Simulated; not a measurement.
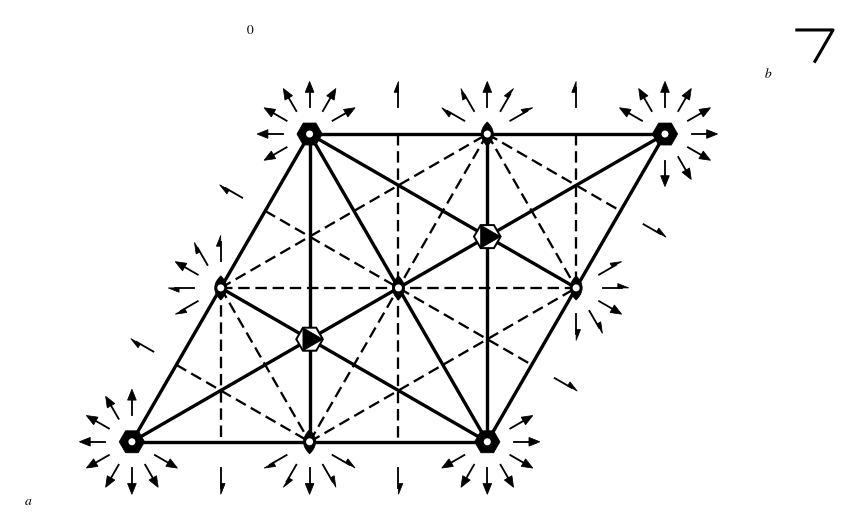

Symmetry elements of a space group, projected down c, computed from the operations of a computed or model structure of composition WO3.

Symbols follow the International Tables: origin at the upper left, the third axis towards the viewer; heavy, dashed, dotted, dash-dotted and dash-dot-dot lines are mirror, in-plane glide, out-of-plane glide, diagonal (n; with arrows d) and double (e) glide planes seen edge on; arrows at the rim are 2 (full head) and 2₁ (half head) axes in the plane; the corner sign is a plane parallel to the page; fractions are heights. Handed screw axes carry their printed symbol instead of tails.

**Identify the space group.**

P6/mmm, No. 191; primitive hexagonal, point group 6/mmm, 24 general positions a cell.

**List the elements shown.**

−6 axes along c at (1/3, 2/3), (2/3, 1/3); 6 axes along c at (0, 0); 2 axes along c at (0, 1/2), (1/2, 0), (1/2, 1/2); inversion centres at (0, 0), (0, 1/2), (1/2, 0), (1/2, 1/2); mirror planes holding c and [1 1 0] or [1 2 0] or [2 1 0] or [−1 1 0]; in-plane glide planes holding c and [1 1 0] or [1 2 0] or [2 1 0] or [−1 1 0]; mirror planes normal to a*, at x = 0; b glide planes normal to a*, at x = 1/2; mirror planes normal to b*, at y = 0; a glide planes normal to b*, at y = 1/2; a mirror plane normal to c at height 0; 2 axes along [1 1 0] at height 0; 2 axes along [1 2 0] at height 0; 2 axes along [2 1 0] at height 0; 2 axes along [−1 1 0] at height 0; 2 axes along a at height 0; 2 axes along b at height 0; 2₁ axes along [1 1 0] at height 0; 2₁ axes along [1 2 0] at height 0; 2₁ axes along [2 1 0] at height 0; 2₁ axes along [−1 1 0] at height 0; 2₁ axes along a at height 0; 2₁ axes along b at height 0. Heights repeat every half period; positions are (a, b) fractions, modulo 1.

**Write the general positions (in any order).**

x, y, z
−x, −y, −z
x−y, x, z
−x+y, −x, −z
−y, x−y, z
y, −x+y, −z
−x, −y, z
x, y, −z
−x+y, −x, z
x−y, x, −z
y, −x+y, z
−y, x−y, −z
−y, −x, −z
y, x, z
−x, −x+y, −z
x, x−y, z
−x+y, y, −z
x−y, −y, z
y, x, −z
−y, −x, z
x, x−y, −z
−x, −x+y, z
x−y, −y, −z
−x+y, y, z

The run behind this (12 atoms in its input) needed 62 s of wall time on 2 threads (processor not recorded). Launch command: `dft run input.yaml --threads 2 --pin off --max-ram 3584MiB --backend cpu --events-out ev --progress --plain --runs-dir out`. The program was a development build.
